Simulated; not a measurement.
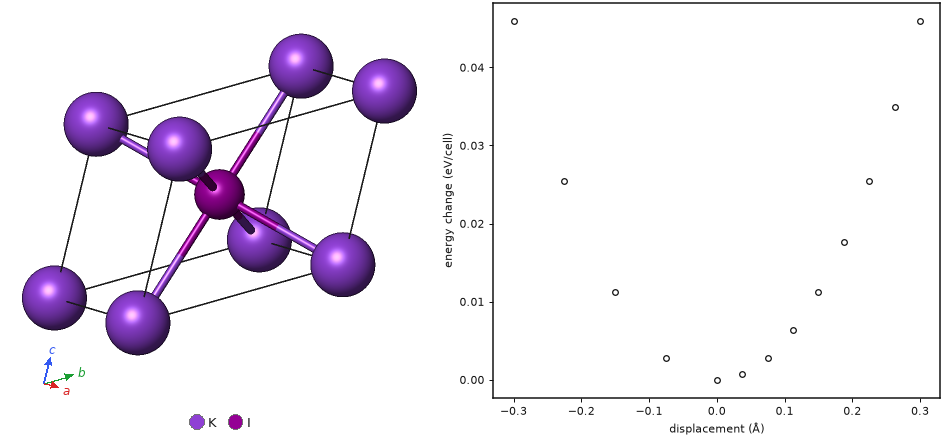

The plot gives the computed energy change against displacement for KI, space group Fm-3m (No. 225). The cell is drawn beside the plot.

The given structure:
```yaml
crystal:
  lattice:
    - [0.00000, 3.52455, 3.52455]
    - [3.52455, 0.00000, 3.52455]
    - [3.52455, 3.52455, 0.00000]
  atoms:
    - { symbol: K, position: [0.00000, 0.00000, 0.00000] }
    - { symbol: I, position: [0.50000, 0.50000, 0.50000] }
```

Computed with an electronic-structure code: all atoms of one element of a crystal moved along a line, all else fixed, by plane-wave density functional theory with PAW datasets, free energies less that of the undisturbed cell, pressure positive in compression; scalar-relativistic. Level: PBEsol, no spin polarisation.

- wave cutoff: 420 eV
- k mesh: 6×6×6
- occupations: Gaussian
- smearing width: 0.05 eV
- k shift: (0, 0, 0) (mesh steps)
- start: as given
- moved element: K
- direction: (0.7071, −0.7071, 0) (Cartesian unit vector)

The points at displacement −0.225, −0.075, 0.15 and 0.3 follow from computed ones by symmetry.

From this curve and the settings, what does the calculation give for the force along the direction (sum over moved atoms), pressure and gap on the k mesh at the same points?

The force along the direction (sum over moved atoms) falls from 0.3152 eV/Å at displacement −0.3000 Å to −0.3152 eV/Å at 0.3000 Å, and changes sign near 0.000 Å. The pressure goes from 0.151 GPa at displacement −0.3000 Å to 0.151 GPa at 0.3000 Å, not monotonically, with a low of −0.209 GPa at 0.0000 Å, and changes sign near −0.228 Å and 0.229 Å. The gap on the k mesh stays open and runs from 3.854 eV at displacement −0.3000 Å to 3.854 eV at 0.3000 Å, with its least value, 3.833 eV, at 0.0000 Å.

```
displacement (Å)  force along the direction (sum over moved atoms) (eV/Å)  pressure (GPa)  gap on the k mesh (eV)
         -0.3000                                                   0.3152           0.151                   3.854
         -0.2250                                                   0.2302          -0.007                   3.845
         -0.1500                                                   0.1505          -0.120                   3.839
         -0.0750                                                   0.0742          -0.187                   3.835
          0.0000                                                   0.0000          -0.209                   3.833
          0.0375                                                  -0.0371          -0.203                   3.834
          0.0750                                                  -0.0742          -0.187                   3.835
          0.1125                                                  -0.1120          -0.159                   3.836
          0.1500                                                  -0.1505          -0.120                   3.839
          0.1875                                                  -0.1898          -0.069                   3.842
          0.2250                                                  -0.2302          -0.007                   3.845
          0.2625                                                  -0.2720           0.066                   3.850
          0.3000                                                  -0.3152           0.151                   3.854
```

Caveats: reference crystal is not relaxed.

Timing: 9 of the runs behind this (PBEsol single point; inputs of 2 atoms) took 1.1 to 3.8 s of wall time each (median 3.2 s), on one thread (processor not recorded). Launch command: `dft run input.yaml --threads 1 --pin off --max-ram 1228MiB --backend cpu --events-out ev --progress --plain --runs-dir out`. The program was a development build.
